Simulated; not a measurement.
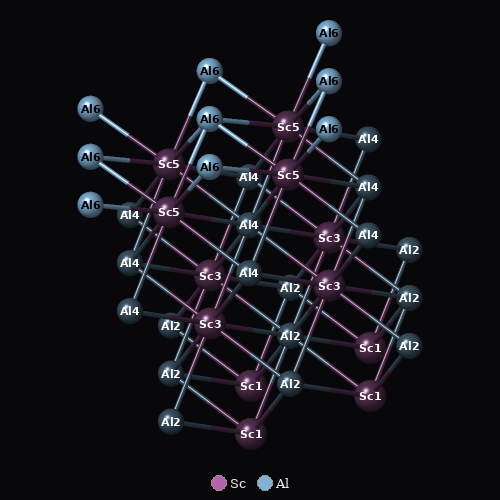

The system is Zn on a ScAl(100) slab cut from the Pm-3m phase (6 atoms of substrate and one adsorbate in a 1 × 1 cell); the picture shows it without the atoms that are moved over the map. 
- One Zn atom a 1 × 1 cell is placed over a mesh of places on the rigid (1 0 0) surface, and only its height is relaxed.
- Places are given modulo a cell vector. The map is drawn in real space over the plane of the surface.
- The grid has 6 × 6 points.
- All energies are given in meV relative to the lowest grid point.
- With one adsorbate in each 1 × 1 cell, its nearest image is 3.4 Å away, so neighbouring adsorbates interact.
- Theory: DFT PBE, scalar-relativistic, plane waves, PAW.

Range: place along a₁ from 0.000 to 0.833; place along a₂ from 0.000 to 0.833.

Question: What will the energy surface look like?

Answer: The lowest grid point is at a fourfold hollow over a second-layer Sc atom, (3/6, 3/6) of the cell vectors. The highest grid point, the top site over a surface Al atom, (0/6, 0/6) of the cell vectors, lies 267 meV above the lowest. At the lowest point the adsorbate has 4 Al at 2.80 Å as nearest neighbours, at the highest 1 Al at 2.64 Å. Its relaxed height above the top atom is 1.47 Å at the lowest and 2.64 Å at the highest point.

| place along a₂ ↓, place along a₁ → | 0/6 | 1/6 | 2/6 | 3/6 | 4/6 | 5/6 |
| --- | --- | --- | --- | --- | --- | --- |
| 5/6 | 264 | 261 | 240 | 184 | 240 | 261 |
| 4/6 | 242 | 240 | 212 | 130 | 212 | 240 |
| 3/6 | 187 | 184 | 130 | 0 | 130 | 184 |
| 2/6 | 242 | 240 | 212 | 130 | 212 | 240 |
| 1/6 | 264 | 261 | 240 | 184 | 240 | 261 |
| 0/6 | 267 | 264 | 242 | 187 | 242 | 264 |

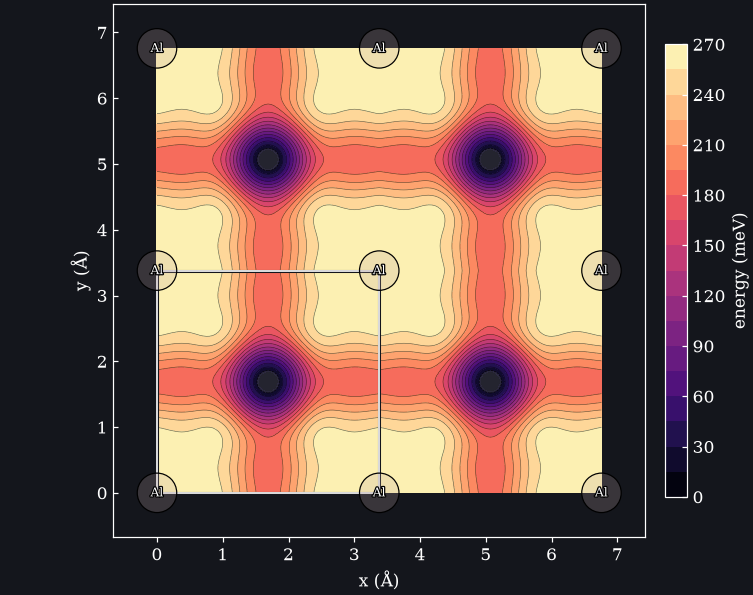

Drawn: filled contours, labelled circles for the atoms of the top layer and small ones for the second layer, the outline of one cell of the 2 × 2 shown. Between grid points the surface is interpolated.
